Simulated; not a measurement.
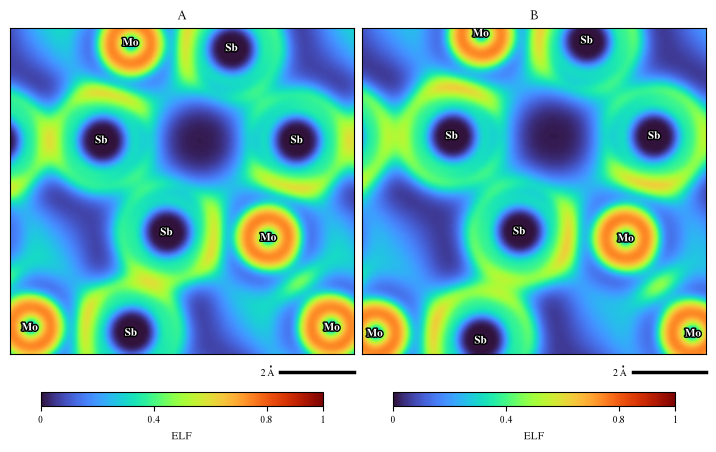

Sb$_{7}$Mo$_{3}$. The electron localisation function of two cells that differ in size, on the (011̄) plane of each (indices in the axes of the calculation cell), at one length scale and on one colour scale; one has 21.2 and the other 24.8 Å³ an atom.

Computed with DFT PBE, scalar-relativistic, plane waves, PAW.

In a PAW calculation such maps are meaningful between the atoms, not at the nuclei.

The larger cell:

```yaml
crystal:
  lattice:
    - [-4.98753, 4.98753, 4.98753]
    - [4.98753, -4.98753, 4.98753]
    - [4.98753, 4.98753, -4.98753]
  atoms:
    - { symbol: Sb, position: [0.75000, 0.25000, 0.50000] }
    - { symbol: Sb, position: [0.50000, 0.25000, 0.75000] }
    - { symbol: Sb, position: [0.50000, 0.75000, 0.25000] }
    - { symbol: Sb, position: [0.25000, 0.50000, 0.75000] }
    - { symbol: Sb, position: [0.75000, 0.50000, 0.25000] }
    - { symbol: Sb, position: [0.25000, 0.75000, 0.50000] }
    - { symbol: Sb, position: [0.31814, 0.31814, 0.31814] }
    - { symbol: Sb, position: [0.00000, 0.00000, 0.31814] }
    - { symbol: Sb, position: [0.31814, 0.00000, 0.00000] }
    - { symbol: Sb, position: [0.00000, 0.31814, 0.00000] }
    - { symbol: Sb, position: [0.68186, 0.00000, 0.00000] }
    - { symbol: Sb, position: [0.00000, 0.68186, 0.00000] }
    - { symbol: Sb, position: [0.00000, 0.00000, 0.68186] }
    - { symbol: Sb, position: [0.68186, 0.68186, 0.68186] }
    - { symbol: Mo, position: [0.34156, 0.34156, 0.00000] }
    - { symbol: Mo, position: [0.00000, 0.34156, 0.34156] }
    - { symbol: Mo, position: [0.00000, 0.65844, 0.65844] }
    - { symbol: Mo, position: [0.65844, 0.00000, 0.65844] }
    - { symbol: Mo, position: [0.34156, 0.00000, 0.34156] }
    - { symbol: Mo, position: [0.65844, 0.65844, 0.00000] }
```

The smaller cell: a = 8.198 Å, b = 8.198 Å, c = 8.198 Å, α = 109.47°, β = 109.47°, γ = 109.47°.

Question: Which is the denser cell? Describe the effect of the change.

Answer: Panel A is the smaller cell, by 15 % in volume. From the larger cell to the smaller, Sb–Sb goes from 3.14 to 2.89 Å, and the density at its midpoint from 0.23 to 0.33 e/Å³, the ELF there from 0.50 to 0.60; Sb–Mo goes from 2.89 to 2.76 Å, and the density at its midpoint from 0.34 to 0.41 e/Å³; the pressure goes from −8 to 8 GPa.

Time and hardware: of two timed runs behind this (PBE relaxation; inputs of 20 atoms), the shorter took 42 s of wall time and the longer 48 s, on 8 threads of Intel Xeon Platinum 8488C (Sapphire Rapids). Launch command: `dft run input.yaml --threads 8 --pin off --max-ram 22528MiB --backend cpu --events-out ev --progress --plain --runs-dir out`. The hosts were shared with other jobs. The program was a development build.
